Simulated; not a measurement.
SnSe2

Input file:

```
crystal:
  lattice:
    - [1.9054993908, -3.3004217586, -6.137]
    - [1.9054993908, -3.3004217586, 6.137]
    - [-7.6219975631, 0.0, 0.0]
  atoms:
    - { symbol: Sn, position: [0.5030729921, 0.4921473278, 0.505593608] }
    - { symbol: Sn, position: [0.0067891166, 0.0093844494, 0.4975544655] }
    - { symbol: Sn, position: [0.5113698087, 0.4938916621, 0.002453923] }
    - { symbol: Sn, position: [-0.0070867887, -0.0018419439, -0.0036312041] }
    - { symbol: Se, position: [0.0328080023, 0.2881097647, 0.3392730374] }
    - { symbol: Se, position: [0.5318704116, 0.8009971127, 0.3140041967] }
    - { symbol: Se, position: [0.0447888608, 0.2946365671, 0.8281525231] }
    - { symbol: Se, position: [0.5499335345, 0.7894042525, 0.8543102604] }
    - { symbol: Se, position: [0.9507438623, 0.7062731415, 0.1644164677] }
    - { symbol: Se, position: [0.4735210168, 0.2162673692, 0.169349488] }
    - { symbol: Se, position: [0.9583317587, 0.7114440153, 0.6636736069] }
    - { symbol: Se, position: [0.4438574242, 0.1992862816, 0.6648496274] }
basis:
  ecutwfc: 420
kpoints:
  mp_grid: { grid: [6, 6, 6] }
hamiltonian:
  xc: pbe
  dispersion: d3bj
scf:
  occupations: { method: gaussian, width: 0.05 }
output:
  forces: true
  stress: true
  eigenvalues: true
  write_density: true
  write_potential: true
  elf: true
  volumetric_format: npy
```

Command:

```sh
dft run input.yaml --threads 2 --pin off --max-ram 5120MiB --backend cpu --events-out ev --progress --plain --runs-dir out
```

Below, planes, directions and counts refer to the conventional cell (a = 7.22 Å, b = 7.22 Å, c = 7.62 Å, α = 105.29°, β = 105.29°, γ = 116.32°).

Space group P1; changed on purpose from its base cell (all atoms moved at random (sigma 0.06 A a component)); not relaxed (largest force 1.8 eV/Å); computed pressure about 3 GPa in this cell.

Method: DFT PBE+D3(BJ), scalar-relativistic, plane waves, PAW.

The density is the valence pseudo-density of a PAW calculation; it isn't the true density close to the nuclei.

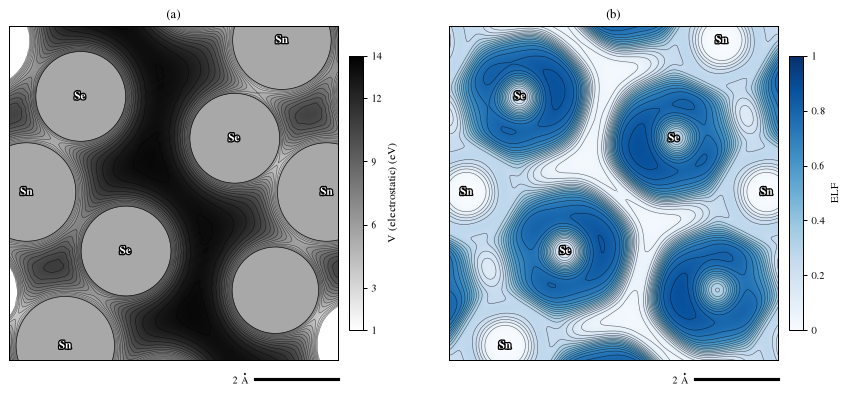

Figure 1. (a) electrostatic potential energy of an electron; (b) electron localisation function on the (010) plane of the conventional cell. Grey discs cover the atomic cores in the potential map.

Question: Describe what can be read from this map.

Answer:
- The section cuts through Sn and Se sites.
- Atoms just off the plane (Se, 0.3 Å away) can leave unmarked features too.
- Sn–Se (2.57 Å): the ELF is about 0.60 at the midpoint.
- Sn–Se (2.63 Å): the ELF is about 0.60 at the midpoint.
- Sn–Se (2.66 Å): the ELF is about 0.60 at the midpoint.
- Sn–Se (2.71 Å): the ELF is about 0.60 at the midpoint.
- Sn–Se (2.79 Å): the ELF is about 0.60 at the midpoint.
- The ELF also peaks beside Se, away from the bonds: lone-pair regions.
- Outside the cores the potential energy rises away from the atoms and is highest about 2.1 Å from the nearest atoms; its zero is arbitrary.

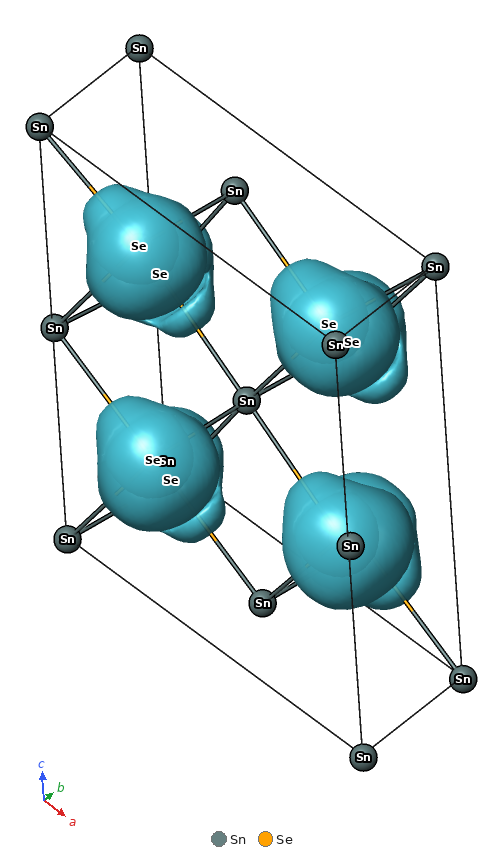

Figure 2. Isosurface of the ELF at 0.75 (cyan), seen slightly off an axis. Only the valence region is drawn (cores and ρ < 0.01 e/Å³ removed). Sticks mark near contacts.

Question: Identify the bonds, lone pairs and shells in this picture.

Answer: The surface consists of eight regions wrapped around Se (the valence shell of each), counted in one cell of 12 atoms. Regions shared between cells count once. Along the contacts the grid gives the following. Sn–Se (2.56 Å): the ELF is about 0.60 at the midpoint. Sn–Se (2.61 Å): the ELF is about 0.60 at the midpoint.

Question: Metal or insulator at this level of theory?

Answer: It is gapped, with a Kohn–Sham gap of 0.43 eV on the k-point mesh, an upper bound to the gap of this method.

The PBE+D3(BJ) single point behind this (12 atoms in its input) needed 4.2 min on 2 threads of Arm Neoverse V2, with a peak memory of 2.4 GiB. The host was shared, and the program was a development build.
